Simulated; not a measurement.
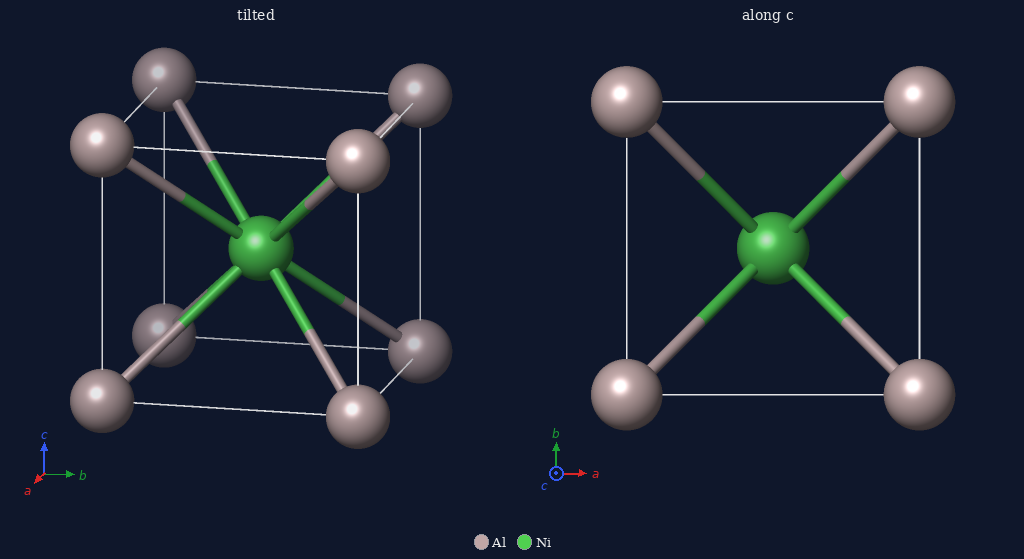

Structure drawing (ball-and-stick), viewed slightly off an axis and along the c axis. The lines enclose the unit cell; boundary atoms appear with their images. Cell: a = 2.89 Å, b = 2.89 Å, c = 2.90 Å, α = 90.00°, β = 90.00°, γ = 90.00°.

The model was built from a structure listed in the Materials Project. Earlier steps of the study may have refined or changed the cell and positions. A calculation with the program used it as input.

Describe the crystal.

Answer. This is AlNi. Strictly the space group is P4/mmm (No. 123, within 0.01 Å). It is a distorted form of a primitive cubic structure, space group Pm-3m (No. 221) within 0.25 Å: caesium chloride (CsCl, B2) type. Counting shared atoms by their share gives 1 Al, 1 Ni, or 2 atoms. Each Al has eight Ni in a cubic arrangement at about 2.5 Å. Ni is linked to eight Al in a cubic arrangement at about 2.5 Å. The bonds build a three-dimensional framework.

The numbers come from DFT PBE, scalar-relativistic, plane waves, PAW, using plane waves to 420 eV, k-points on a 16×16×14 grid, Gaussian smearing of 0.1 eV, no spin polarisation (a spin-restricted run, not always the ground state).

How large a gap does the method give, if there is one?

Answer. No gap: in this calculation bands cross the Fermi level.

Predict the Bader charges.

Answer. Al +1.67 e; Ni -1.67 e.

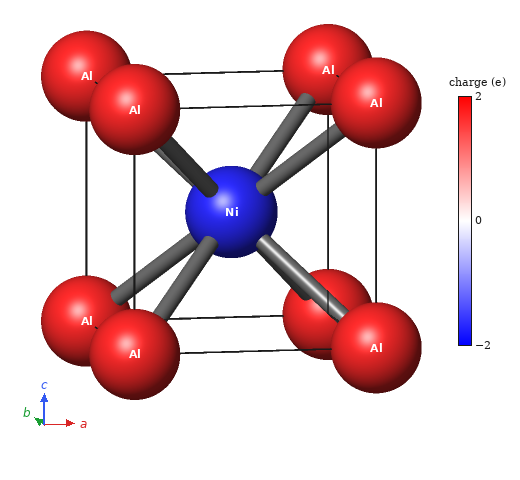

The atoms coloured by those charges. The run's cell of 2 atoms is drawn, so axes and origin can differ from the first picture.

Are forces and stress small enough to call this relaxed?

Answer. Yes. All forces vanish to within 0.01 eV/Å. The pressure is 0.0 GPa, close to zero.

Timing: a run of the PBE single point behind this (2 atoms in its input) took 38 s (wall time) on one thread of Arm Neoverse V1, with a peak memory of 0.48 GiB. The command was `dft run input.yaml --threads 1 --pin off --max-ram 2560MiB --backend cpu --events-out ev --progress --plain --runs-dir out`. The host was shared with other jobs. The program was a development build.
